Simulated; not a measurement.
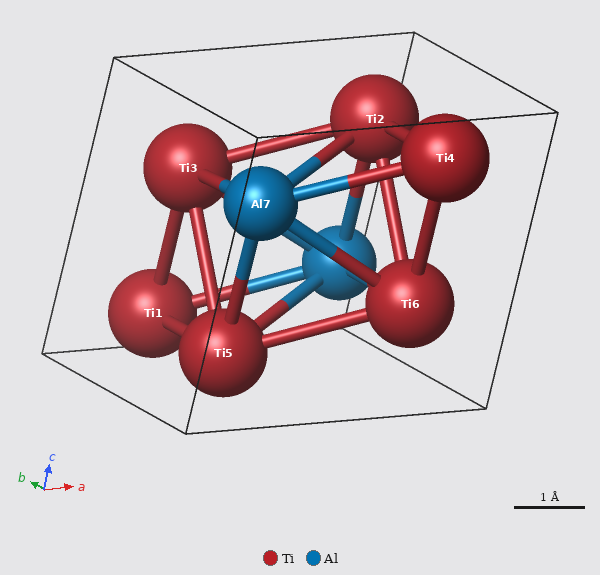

The structure as given in the input (ball-and-stick view of the cell of the calculation, set on other vectors, seen slightly off an axis; atoms are numbered from 1 in the order of the input). An atom can appear more than once, as a periodic image.

# Two runs on Ti3Al

System: Ti3Al (P1, 8 atoms in the cell).
Method of the first run: DFT, PBEsol, plane waves, PAW, no spin polarisation.

The structure derives from an entry of the Crystallography Open Database. Text and figures count atoms from 1; the logs count them from 0 in places.

**Input file, the first run**
```yaml
crystal:
  lattice:
    - [5.6877954778, 0.0, 0.0]
    - [-2.8438977389, 4.9257753753, 0.0]
    - [0.0, 0.0, 4.607722049]
  atoms:
    - { symbol: Ti, position: [0.8223055896, 0.1638283152, 0.2437349707] }
    - { symbol: Ti, position: [0.652616773, 0.824450682, 0.7437349707] }
    - { symbol: Ti, position: [0.8223055896, 0.6547618654, 0.2437349707] }
    - { symbol: Ti, position: [0.1616832228, 0.824450682, 0.7437349707] }
    - { symbol: Ti, position: [0.3313720394, 0.1638283152, 0.2437349707] }
    - { symbol: Ti, position: [0.1616832228, 0.3335171318, 0.7437349707] }
    - { symbol: Al, position: [0.3333333333, 0.6666666667, 0.25] }
    - { symbol: Al, position: [0.6666666667, 0.3333333333, 0.75] }
basis:
  ecutwfc: 420
kpoints:
  mp_grid: { grid: [15, 15, 12] }
hamiltonian:
  xc: pbesol
scf:
  occupations: { method: gaussian, width: 0.15 }
  mixing: { algorithm: msr1, beta: 0.3 }
output:
  forces: true
  eigenvalues: true
  stress: true
```

Launched with:
```bash
dft run input.yaml --threads 2 --pin off --max-ram 5120MiB --backend cpu --events-out ev --progress --plain --runs-dir out
```

Hardware: 2 threads of AMD EPYC (Zen 5), 32 GiB of memory available, shared host.

**Output, shortened to warnings, some set-up lines, iterations and results (the first run)**
```
Basis set: ecut = 420 eV, 2559 PW (Γ), exchange–correlation on 80×80×64 points (8 copies of the dense FFT grid, shifted against one another)
Symmetry: 1 space group operations
k-points: 1351 of 2700 (time reversal used)
Initial density: superposition of atomic densities (neutral atoms: chi_scale 0, normalization atom), corrected by the library's trained network
[...]
SCF iter   1: F=—  HF=-15894.783664 eV  |F-HF|=—  |Δ(HF+E_count)|=         —  Δρ=6.81e-3  dr2=3.98e-2  ethr=1.77e-3  ⟨swp⟩=6.4  Hψ=253698  notcnv=0
SCF iter   2: F=—  HF=-15894.774641 eV  |F-HF|=—  |Δ(HF+E_count)|=   9.02e-3  Δρ=4.63e-3  dr2=1.90e-2  ethr=5.10e-5  ⟨swp⟩=2.2  Hψ=86336  notcnv=0  defer=10
SCF iter   3: F=—  HF=-15894.769438 eV  |F-HF|=—  |Δ(HF+E_count)|=   5.20e-3  Δρ=1.24e-3  dr2=3.46e-3  ethr=2.44e-5  ⟨swp⟩=3.0  Hψ=129068  notcnv=0  defer=10
SCF iter   4: F=—  HF=-15894.769597 eV  |F-HF|=—  |Δ(HF+E_count)|=   1.59e-4  Δρ=1.86e-3  dr2=9.80e-3  ethr=4.44e-6  ⟨swp⟩=2.0  Hψ=82483  notcnv=0  defer=10  recentre
SCF iter   5: F=—  HF=-15894.768979 eV  |F-HF|=—  |Δ(HF+E_count)|=   6.18e-4  Δρ=4.47e-4  dr2=2.96e-4  ethr=4.44e-6  ⟨swp⟩=2.0  Hψ=77942  notcnv=0  defer=10
SCF iter   6: F=—  HF=-15894.768904 eV  |F-HF|=—  |Δ(HF+E_count)|=   7.43e-5  Δρ=1.40e-4  dr2=2.31e-5  ethr=3.79e-7  ⟨swp⟩=3.0  Hψ=130720  notcnv=0  defer=10
SCF iter   7: F=—  HF=-15894.768861 eV  |F-HF|=—  |Δ(HF+E_count)|=   4.39e-5  Δρ=1.05e-4  dr2=2.44e-5  ethr=2.96e-8  ⟨swp⟩=2.0  Hψ=83150  notcnv=0  defer=1035
SCF iter   8: F=—  HF=-15894.768859 eV  |F-HF|=—  |Δ(HF+E_count)|=   2.04e-6  Δρ=2.52e-5  dr2=8.99e-7  ethr=2.96e-8  ⟨swp⟩=2.0  Hψ=76134  notcnv=0  defer=1035
SCF iter   9: F=-15894.768858 eV  HF=-15894.768858 eV  |F-HF|=3.01e-8  |Δ(HF+E_count)|=   2.33e-7  Δρ=6.03e-6  dr2=5.02e-8  ethr=1.28e-10  ⟨swp⟩=7.0  Hψ=227718  notcnv=0
SCF 1 converged in 9 iterations: F = -15894.768858 eV  dr2 = 5.02e-8
SCF converged after 9 iterations
Free energy (F): -15894.768858 eV
Harris-Foulkes:  -15894.768858 eV  (|F-HF|=3.01e-8)
Internal energy: -15894.713097 eV  (E = F + TS)
E sigma→0 (E₀):  -15894.740977 eV
Entropy (-TS):   -0.055762 eV (-6.970 meV/atom)
Fermi energy:    12.516586 eV
--- Per-component energies (eV) ---
  E_band       = -933.560925
  E_kinetic    = 1687.830921
  E_local      = -5514.543982  (includes V_loc(G=0)·N_el)
  E_nonlocal   = 79.212618
  E_hartree    = 2319.185387
  E_xc         = -662.176798
  E_vxc        = -791.483577  (∫ρ·V_xc dr)
  E_paw        = -7046.443267  (= ΣΔE_a)
  E_vpaw       = -1032.951121  (= ΣTr[D̂ρ^β])
  E_aug_tail   = 0.000684  (compensation charges beyond the density's cutoff)
  E_ewald      = -6758.653243
  E_core_change = 0.874584  (= ΣΔE_core)
  E_smearing   = -0.055762  (= −TS)
  E_closure    = 0.000000  (closes the sum)
  Σ components = -15894.768858   (vs F -15894.768858, Δ=0.00e0)
--- Forces (eV/Å), atoms counted from 1 ---
  atom   1  Ti     0.09059823     0.09233724     0.07530276
  atom   2  Ti     0.06219814     0.07365592     0.08196686
  atom   3  Ti     0.09027098     0.06906571     0.07945494
  atom   4  Ti     0.07147249     0.10552913     0.07080800
  atom   5  Ti     0.03832264     0.06200787     0.06515835
  atom   6  Ti     0.09398399     0.04423276     0.06716333
  atom   7  Al    -0.22511424    -0.22341132    -0.21993267
  atom   8  Al    -0.22172626    -0.22341250    -0.21991901
  max |Σ_I F_I| component: 5.98e-6 eV/Å
--- Stress (GPa, compression-positive) ---
        0.057578       0.021752       0.016009
        0.021752       0.057634       0.016008
        0.016009       0.016008       0.102611
  P = ⅓ Tr σ = 0.0726 GPa (0.726 kbar)
```

For the second run the input was changed thus:
```diff
-  mp_grid: { grid: [15, 15, 12] }
+  mp_grid: { grid: [12, 12, 10] }
-  mixing: { algorithm: msr1, beta: 0.3 }
```

How does the second run compare with the first run?

The free energy of the second run is 0.01 meV per atom lower, which comes mainly from the change of mesh; a solver setting shouldn't move a converged energy. The SCF takes 7 iterations against 9. The irreducible k-points go from 1351 to 724. On the same kind of shared host the second run took about 0.55 times as long.

**Output, shortened to warnings, some set-up lines, iterations and results (the second run)**
```
Basis set: ecut = 420 eV, 2559 PW (Γ), exchange–correlation on 80×80×64 points (8 copies of the dense FFT grid, shifted against one another)
Symmetry: 1 space group operations
k-points: 724 of 1440 (time reversal used)
Initial density: superposition of atomic densities (neutral atoms: chi_scale 0, normalization atom), corrected by the library's trained network
[...]
SCF iter   1: F=—  HF=-15894.783578 eV  |F-HF|=—  |Δ(HF+E_count)|=         —  Δρ=6.80e-3  dr2=3.96e-2  ethr=1.77e-3  ⟨swp⟩=6.4  Hψ=135843  notcnv=0
SCF iter   2: F=—  HF=-15894.771826 eV  |F-HF|=—  |Δ(HF+E_count)|=   1.18e-2  Δρ=3.32e-3  dr2=1.03e-2  ethr=5.07e-5  ⟨swp⟩=2.9  Hψ=63995  notcnv=0  defer=10
SCF iter   3: F=—  HF=-15894.769162 eV  |F-HF|=—  |Δ(HF+E_count)|=   2.66e-3  Δρ=7.13e-4  dr2=8.74e-4  ethr=1.32e-5  ⟨swp⟩=2.5  Hψ=51246  notcnv=0  defer=10
SCF iter   4: F=—  HF=-15894.768965 eV  |F-HF|=—  |Δ(HF+E_count)|=   1.97e-4  Δρ=1.94e-4  dr2=6.30e-5  ethr=1.12e-6  ⟨swp⟩=2.0  Hψ=42194  notcnv=0  defer=10
SCF iter   5: F=—  HF=-15894.768903 eV  |F-HF|=—  |Δ(HF+E_count)|=   6.26e-5  Δρ=3.77e-5  dr2=1.51e-6  ethr=8.07e-8  ⟨swp⟩=2.0  Hψ=44465  notcnv=0  defer=13
SCF iter   6: F=—  HF=-15894.768902 eV  |F-HF|=—  |Δ(HF+E_count)|=   5.50e-7  Δρ=1.12e-5  dr2=1.46e-7  ethr=1.94e-9  ⟨swp⟩=2.8  Hψ=65982  notcnv=0  defer=16
SCF iter   7: F=-15894.768902 eV  HF=-15894.768902 eV  |F-HF|=4.28e-9  |Δ(HF+E_count)|=   6.21e-8  Δρ=2.45e-6  dr2=5.80e-9  ethr=1.28e-10  ⟨swp⟩=8.7  Hψ=119116  notcnv=0
SCF 1 converged in 7 iterations: F = -15894.768902 eV  dr2 = 5.80e-9
SCF converged after 7 iterations
Free energy (F): -15894.768902 eV
Harris-Foulkes:  -15894.768902 eV  (|F-HF|=4.28e-9)
Internal energy: -15894.713160 eV  (E = F + TS)
E sigma→0 (E₀):  -15894.741031 eV
Entropy (-TS):   -0.055741 eV (-6.968 meV/atom)
Fermi energy:    12.516348 eV
--- Per-component energies (eV) ---
  E_band       = -933.565282
  E_kinetic    = 1687.830474
  E_local      = -5514.541087  (includes V_loc(G=0)·N_el)
  E_nonlocal   = 79.212720
  E_hartree    = 2319.182728
  E_xc         = -662.176782
  E_vxc        = -791.483547  (∫ρ·V_xc dr)
  E_paw        = -7046.443238  (= ΣΔE_a)
  E_vpaw       = -1032.950005  (= ΣTr[D̂ρ^β])
  E_aug_tail   = 0.000684  (compensation charges beyond the density's cutoff)
  E_ewald      = -6758.653243
  E_core_change = 0.874584  (= ΣΔE_core)
  E_smearing   = -0.055741  (= −TS)
  E_closure    = -0.000000  (closes the sum)
  Σ components = -15894.768902   (vs F -15894.768902, Δ=0.00e0)
--- Forces (eV/Å), atoms counted from 1 ---
  atom   1  Ti     0.09018440     0.09265379     0.07531278
  atom   2  Ti     0.06172605     0.07340953     0.08197640
  atom   3  Ti     0.09031439     0.06851901     0.07946433
  atom   4  Ti     0.07191596     0.10533651     0.07081947
  atom   5  Ti     0.03871149     0.06226048     0.06517146
  atom   6  Ti     0.09401574     0.04468625     0.06717523
  atom   7  Al    -0.22512553    -0.22342993    -0.21996518
  atom   8  Al    -0.22173492    -0.22342906    -0.21994944
  max |Σ_I F_I| component: 7.57e-6 eV/Å
--- Stress (GPa, compression-positive) ---
        0.054837       0.021749       0.016011
        0.021749       0.054890       0.016010
        0.016011       0.016010       0.107960
  P = ⅓ Tr σ = 0.0726 GPa (0.726 kbar)
```

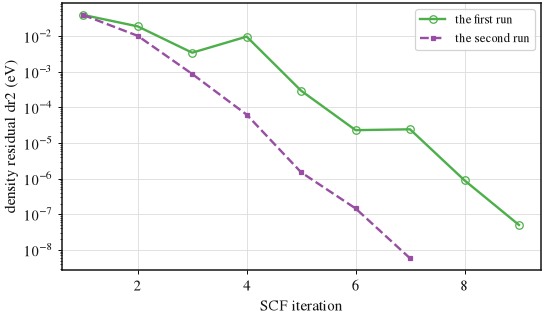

Convergence of the two runs: density residual dr2 against the SCF iteration. The first run takes 9 iterations in all, and the second run takes 7.

**The two runs side by side**

```tsv
quantity	the first run	the second run
outcome	converged	converged
free energy per atom (eV)	−1986.8461	−1986.8461
energy per atom, smearing taken to zero (eV)	−1986.8426	−1986.8426
gap on the mesh (eV)	0.00	0.00
pressure (GPa)	0.07	0.07
largest force (eV/Å)	0.386	0.386
SCF iterations	9	7
irreducible k-points	1351	724
plane waves at Γ	2559	2559
wall time (shared host)	1.9 min	62 s
```
